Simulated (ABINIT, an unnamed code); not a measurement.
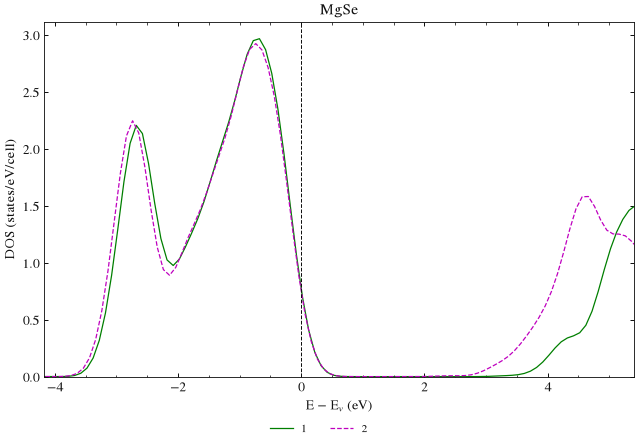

Total densities of states of zincblende MgSe, space group F-43m, 2 atoms in the primitive cell (cubic a = 5.938 Å), by two methods on the same cell. The DOS curves are built from the levels of the k mesh with Gaussians 0.55 eV wide, which also blur the band edges; ripples of that width can come from the mesh. Each is counted from its own valence-band top.

Question: Which curve is which? The methods: r2SCAN (ABINIT), LDA (unnamed code).

Answer: 1 is r2SCAN (ABINIT); 2 is LDA (unnamed code). r2SCAN (ABINIT) gives a gap of 3.36 eV and LDA (unnamed code) gives a gap of 2.40 eV.

Settings. r2SCAN (ABINIT): JTH PAW PBE v2.0, no spin polarisation, no spin-orbit coupling, 8×8×8 k mesh, 626 eV cutoff, Fermi-Dirac smearing of 0.05 eV (ABINIT 10.8.3 (patched build)). LDA (unnamed code): unnamed-code PAW, no spin polarisation, no spin-orbit coupling, 8×8×8 k mesh, 420 eV cutoff, Fermi-Dirac smearing of 0.05 eV (unnamed code).

Gaps are the smallest over all k points computed. The two runs differ in program as well. Spin-orbit coupling is left out, which matters for Se. The PAW data sets were made with another functional. LDA, GGA and most meta-GGA functionals understate gaps. The usual form of MgSe is rocksalt.

Wall-clock times with 2 atoms in the input: LDA band structure in the unnamed code, 5.4 s on 2 threads of Intel Xeon at 2.7 GHz. The times give a sense of scale. The hosts were shared, so the times are rough. The unnamed code was a development build.
